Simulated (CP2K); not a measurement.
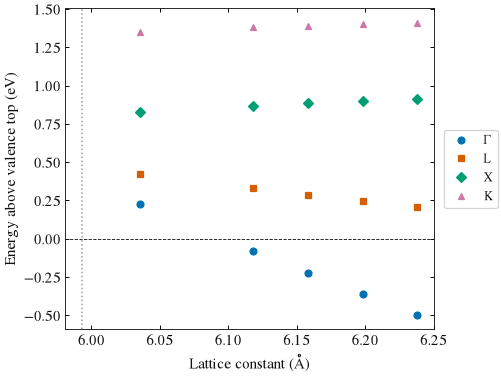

Lowest conduction level at each named k point, counted from the valence-band top at Γ. A negative value at Γ means that the s-like level, then filled, lies under the p-like triplet: the bands are inverted and there is no gap. One run is left out (dotted line).

System: zincblende GaSb, space group F-43m, 2 atoms in the primitive cell. The cell is scaled uniformly. Computed with CP2K 2026.2: LDA, GTH_POTENTIALS Sb GTH-PADE-q5, Ga GTH-PADE-q13; TZVP-MOLOPT-PBE-GTH basis, no spin polarisation, no spin-orbit coupling, 8×8×8 k mesh, Fermi-Dirac smearing of 0.1 eV.

```
       cell  Γ (eV)  L (eV)  X (eV)  K (eV)
a = 6.035 Å    0.23    0.42    0.83    1.35
a = 6.118 Å   −0.08    0.33    0.87    1.38
a = 6.159 Å   −0.23    0.29    0.89    1.39
a = 6.199 Å   −0.36    0.25    0.90    1.40
a = 6.238 Å   −0.50    0.21    0.91    1.41
```

**Fill in the row for a = 5.993 Å.**

Fits through the other points against the logarithm of the volume give 0.38 eV at Γ, 0.47 eV at L, 0.81 eV at X and 1.34 eV at K (straight lines). The run itself gives 0.39, 0.47, 0.80 and 1.33 eV, within 0.01 eV of the estimates.

**What are the deformation potentials dE/d ln V?**

Straight lines against ln V have slopes of −7.4 eV at Γ, −2.2 eV at L, +0.9 eV at X and +0.6 eV at K.

The basis of atomic orbitals isn't converged, which shifts gaps and empty levels. Spin-orbit coupling is left out, which matters for Sb. LDA, GGA and most meta-GGA functionals understate gaps. Measured GaSb has a positive gap at its own volume; this functional understates it.

Timing: 6 timed runs behind this (LDA single point; inputs of 2 atoms) took 61 to 72 s of wall time each (median 66 s), on one thread of AMD EPYC 7571. Launch command: `OMP_NUM_THREADS=1 cp2k.psmp -i gasb_eos.inp -o gasb_eos.out`. The hosts were shared with other jobs, which can slow a run.
